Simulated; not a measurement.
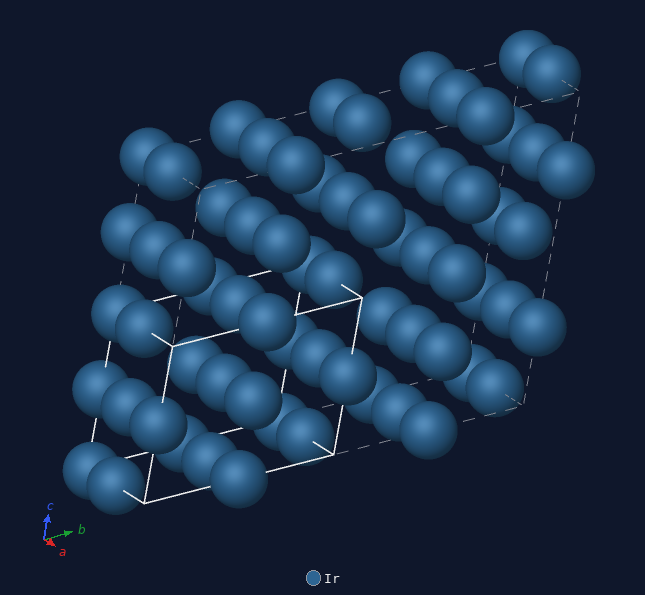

Drawn in the spheres-only manner and seen slightly off an axis. The solid frame is a single simulation cell within a 1×2×2 block.

The run was set up as follows:
```yaml
crystal:
  lattice:
    - [-3.8394, 3.8394, 0.0]
    - [-3.8394, 0.0, 3.8394]
    - [0.0, 3.8394, 3.8394]
  atoms:
    - { symbol: Ir, position: [0.0828770255, 0.0, 0.0] }
    - { symbol: Ir, position: [0.5, 0.0, 0.0] }
    - { symbol: Ir, position: [0.0, 0.5, 0.0] }
    - { symbol: Ir, position: [0.0, 0.0, 0.5] }
    - { symbol: Ir, position: [0.5, 0.5, 0.0] }
    - { symbol: Ir, position: [0.5, 0.0, 0.5] }
    - { symbol: Ir, position: [0.0, 0.5, 0.5] }
    - { symbol: Ir, position: [0.5, 0.5, 0.5] }
basis:
  ecutwfc: 420
kpoints:
  mp_grid: { grid: [12, 12, 12] }
hamiltonian:
  xc: pbe
scf:
  occupations: { method: gaussian, width: 0.15 }
output:
  forces: true
  stress: true
  eigenvalues: true
```
Run as:
```sh
dft run input.yaml --threads 2 --pin off --max-ram 5120MiB --backend cpu --events-out ev --progress --plain --runs-dir out
```

Results below were computed with an electronic-structure code, DFT PBE, scalar-relativistic, plane waves, PAW; the settings were a basis cut at 420 eV, the zone sampled with 12×12×12 points, Gaussian smearing of 0.15 eV, no spin polarisation.

> What is the band gap, if any?

No gap: in this calculation bands cross the Fermi level.

> State the hydrostatic pressure.

The computed pressure is 19.8 GPa (compressed: it would expand). The stress isn't hydrostatic: its largest component is 21.0 GPa in size.

The initial geometry was a structure as deposited in the Crystallography Open Database. The cell was then strained or its atoms displaced on purpose. A calculation with the program used it as input.

At this level of theory the run's own cell isn't at rest (compressed, at 20 GPa and forces up to 10.3 eV/Å), so its distances can differ from those at equilibrium, the more so the softer the solid.

Cost: a run of the PBE single point behind this (8 atoms in its input) took 54 s of wall time on 2 threads of Intel Xeon Platinum 8488C (Sapphire Rapids), with a peak memory of 1.8 GiB. The host was shared, so the time is rough. The program was a development build.
